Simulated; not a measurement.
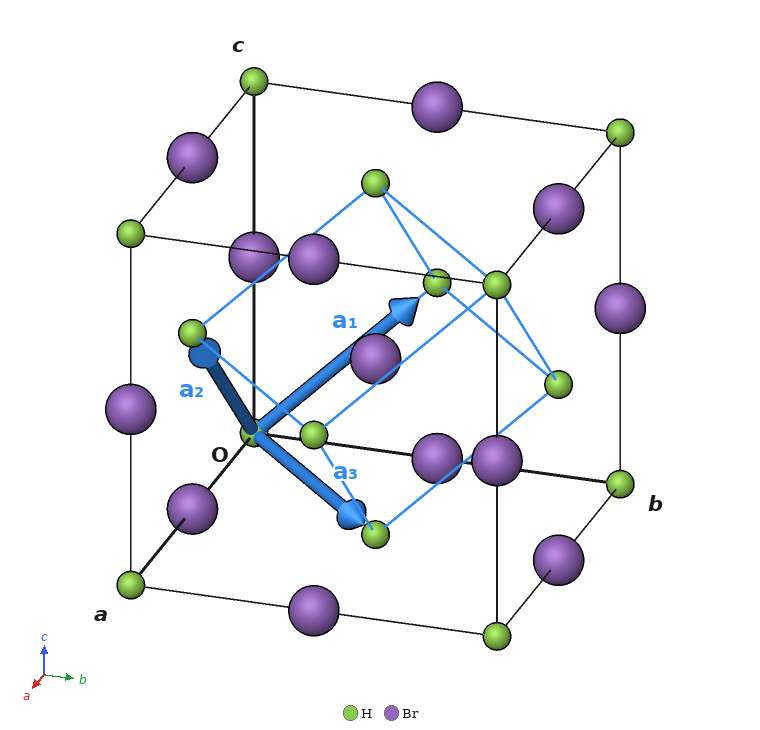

The conventional cell (thin) and a primitive cell (coloured, vectors a₁, a₂, a₃). Crystal: HBr, the geometry relaxed at a target pressure of 8 GPa with the program, DFT PBE+D3(BJ), scalar-relativistic, plane waves, PAW. The drawing is computed from the coordinates (standard cell, symmetry found to 0.002 Å).

a = 4.635 Å, b = 4.635 Å, c = 4.635 Å, α = 90.00°, β = 90.00°, γ = 90.00°.

Question: What is the centring, and how are the primitive vectors built?

Answer: F, face-centred cubic, with lattice points at (0, 0, 0), (1/2, 1/2, 0), (1/2, 0, 1/2), (0, 1/2, 1/2). a₁ = 1/2 b + 1/2 c; a₂ = 1/2 a + 1/2 c; a₃ = 1/2 a + 1/2 b.

Question: Give the primitive cell's size and content.

Answer: Edges 3.277, 3.277, 3.277 Å; angles 60.00°, 60.00°, 60.00°; volume 24.89 Å³, 1/4 of the conventional cell; 2 of its 8 atoms.

Time and hardware: the run behind this (2 atoms in its input) took 9.4 s of wall time on one thread (processor not recorded). The program was a development build.
